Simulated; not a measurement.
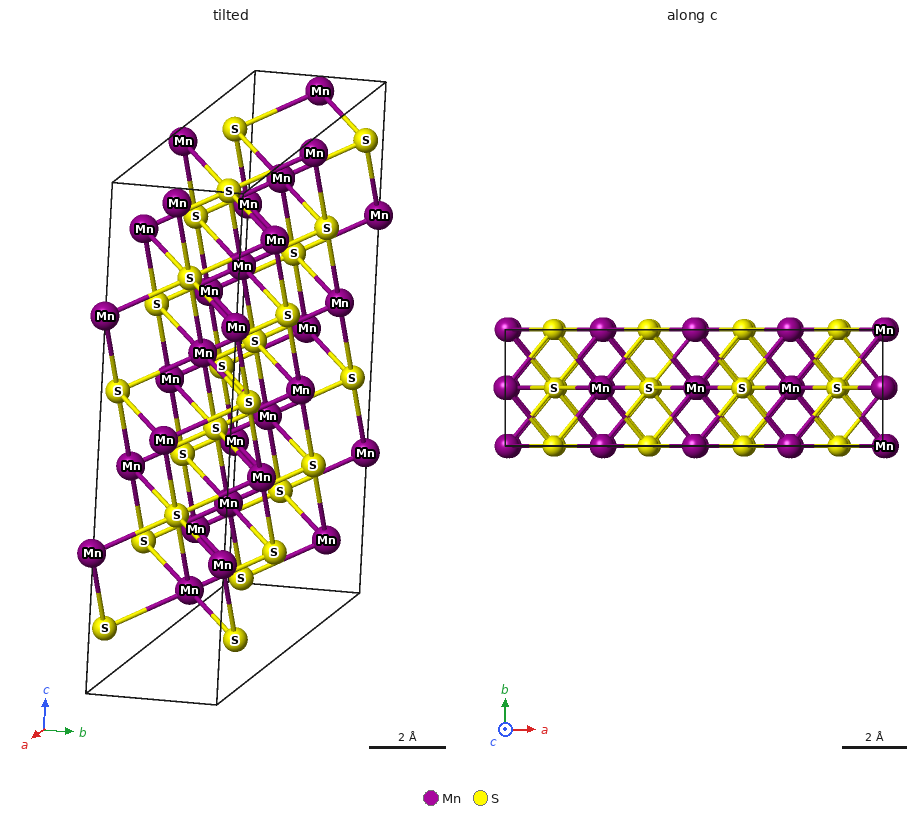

A ball-and-stick rendering, viewed slightly off an axis and along the c axis. The frame is the conventional unit cell; atoms at its boundary are shown with their periodic copies. Cell: a = 11.96 Å, b = 3.64 Å, c = 13.60 Å, α = 90.00°, β = 99.38°, γ = 90.00°.

Its origin is a structure listed in the Materials Project. The crystal was then opened or pressed together across a cut. A calculation with the program used it as input.

### What can be read from this drawing?

Formula: MnS. It belongs to space group Cm (No. 8) and has a base-centred monoclinic lattice. Cell content 16 Mn, 16 S; Z = 16. The numbers of neighbours within bonding distance are Mn 5 to 6 (mean 5.6) and S 5 to 6 (mean 5.6). The bonds build a three-dimensional framework.

Calculation details: unnamed code, DFT PBE, scalar-relativistic, plane waves, PAW; plane waves up to 420 eV, k-points about 0.23 Å⁻¹ apart, Gaussian smearing of 0.05 eV, collinear spins.

### Which atoms carry magnetic moments in this run, and how do they order?

The state reached is antiferromagnetic. Sizes: Mn 4.1 to 4.2 μB; net moment 0.0 μB in the run's cell of 16 atoms.

### Classify it as metallic or gapped, with the value.

A semiconductor at this level, with a gap of 0.27 eV on the k-mesh.

### Is this an equilibrium geometry for the method given?

No. The largest force is 0.86 eV/Å, on S. The pressure is -2.7 GPa, so the cell would contract. The stress isn't hydrostatic: its largest component is 3.7 GPa in size.

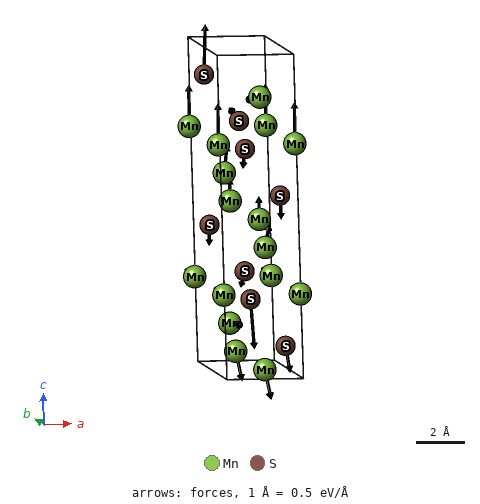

The forces as arrows. The run's cell of 16 atoms is drawn, so axes and origin can differ from the first picture.

Timing: the PBE single point behind this (16 atoms in its input) took 7.2 min on 2 threads of Arm Neoverse V2, with a peak memory of 3 GiB. Command: `dft run input.yaml --threads 2 --pin off --max-ram 5120MiB --backend cpu --events-out ev --progress --plain --runs-dir out`. The host was shared, so the time is rough. The program was a development build.
